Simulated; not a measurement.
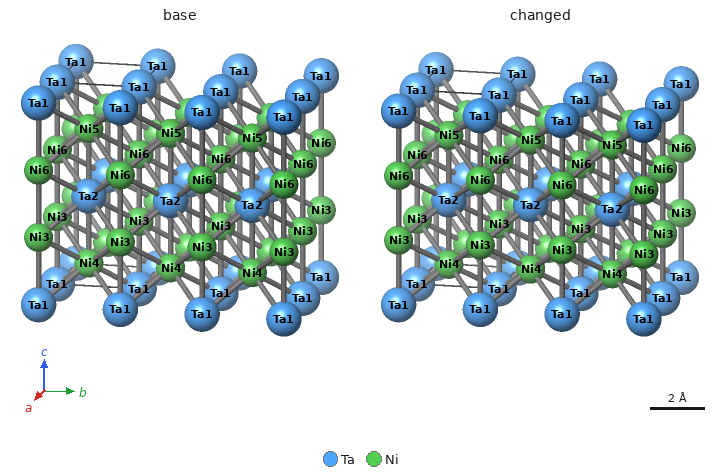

Left: crystalline TaNi2 (set up in I4/mmm). Right: the same structure after one change, at the same scale. The picture is a ball-and-stick view of the cell of the calculation, repeated 2 × 3 × 1 with one cell outlined, seen slightly off an axis.

All numbers below come from DFT PBEsol, scalar-relativistic, plane waves, PAW. Settings: plane-wave cutoff 420 eV; k-point mesh 12 × 12 × 6; occupations gaussian; smearing width 0.1 eV; no spin polarisation.

### What was changed?

Strain along c alone, −4.0 %, is applied. The other axes are held and the atoms relaxed.

### And its effect?

Energy change: +30.6 meV per atom. Pressure: 0.0 GPa before, 11.5 GPa after. The principal stresses (compression positive) are 20.3 GPa along c and 7.1 GPa across it. Both are metals. The volume changes by −4.0 %, with a = b unchanged at 3.136 Å, c 7.793 → 7.481 Å (−4.0 %). No atom moves by more than 0.005 Å relative to the cell. Near-neighbour distances before and after: Ni–Ta 2.598 → 2.491 Å, Ni–Ni 2.596 → 2.500 Å, Ni–Ni 2.570 → 2.541 Å, Ni–Ta 2.569 → 2.545 Å. The space group stays I4/mmm (No. 139).

Wall time of the runs with 6 atoms in the input, where recorded: PBEsol single point, 29 s; PBEsol relaxation, 93 s. They ran on one thread (processor not recorded). Each time covers all that its run computed. The program was a development build.
